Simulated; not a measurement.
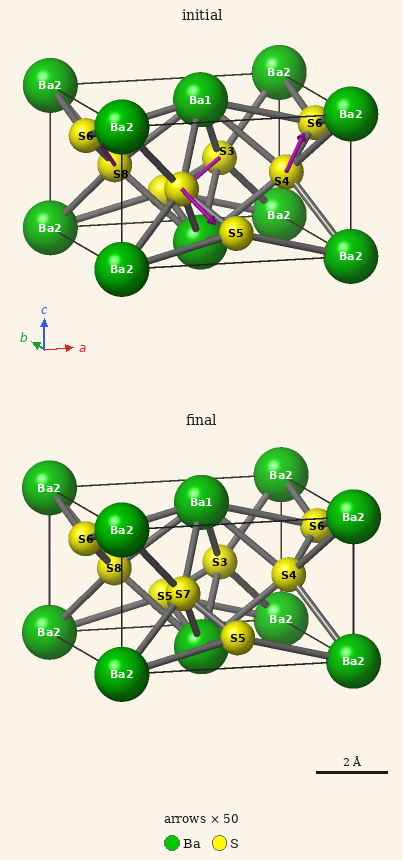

The structure of solid BaS3 (built on the database structure type) before (top) and after (bottom) a relaxation, at one scale. The purple arrows give the displacements (the part carried along by the change of the cell is left out), 50 times their true length.

The picture is a ball-and-stick view of the cell of the calculation, seen slightly off an axis.

Theory: DFT, r2SCAN+rVV10, plane waves, PAW.

Input file:
```yaml
crystal:
  lattice:
    - [6.7925192012, 0.0, 0.0]
    - [0.0, 6.7925192012, 0.0]
    - [0.0, 0.0, 4.1010474245]
  atoms:
    - { symbol: Ba, position: [0.5, 0.5, 0.0] }
    - { symbol: Ba, position: [0.0, 0.0, 0.0] }
    - { symbol: S, position: [0.6820085382, 0.8179914618, 0.482052728] }
    - { symbol: S, position: [0.8179914618, 0.3179914618, 0.517947272] }
    - { symbol: S, position: [0.5, 0.0, 0.2065418377] }
    - { symbol: S, position: [0.0, 0.5, 0.7934581623] }
    - { symbol: S, position: [0.3179914618, 0.1820085382, 0.482052728] }
    - { symbol: S, position: [0.1820085382, 0.6820085382, 0.517947272] }
kpoints:
  mp_grid: { grid: [4, 4, 6] }
hamiltonian:
  xc: r2scan
  dispersion: rvv10
scf:
  occupations: { method: fermi_dirac, width: 0.03 }
relax:
  f_tol: 0.01
  cell: {}
  max_steps: 120
output:
  write_density: true
  write_potential: true
  elf: true
  volumetric_format: npy
```

Command:
```bash
dft run input.yaml --threads 4 --pin off --max-ram 4608MiB --backend cpu --events-out ev --progress --plain --runs-dir out
```

Describe what moved and what it gained.

Answer. Over 3 accepted moves (4 points after the start) the energy falls by 5.2 meV per atom. The largest force component goes from 0.09 to 0.0043 eV/Å. The pressure goes from 1.54 to 0.00 GPa. The SCF was repeated once at an unchanged geometry on a basis and grid sized afresh for the cell, which shifted the energy by 0.1 meV per atom at most. The largest moves relative to the cell, 0.029 Å, are those of S3, S4, S7 and S8. S4 goes along [1 1 2]. Ba stays in place. Cell: a = b 6.793 → 6.874 Å (+1.2 %), c 4.101 → 4.159 Å (+1.4 %). Volume +3.9 %. Some distances before and after: Ba1–S3 3.272 → 3.331 Å, Ba1–S5 3.500 → 3.543 Å, Ba1–S3 (another image) 3.178 → 3.212 Å. The space group stays P-42_1m (No. 113). The run took 95 s on 4 threads of Arm Neoverse N1 (shared host), peak memory 1 GiB.
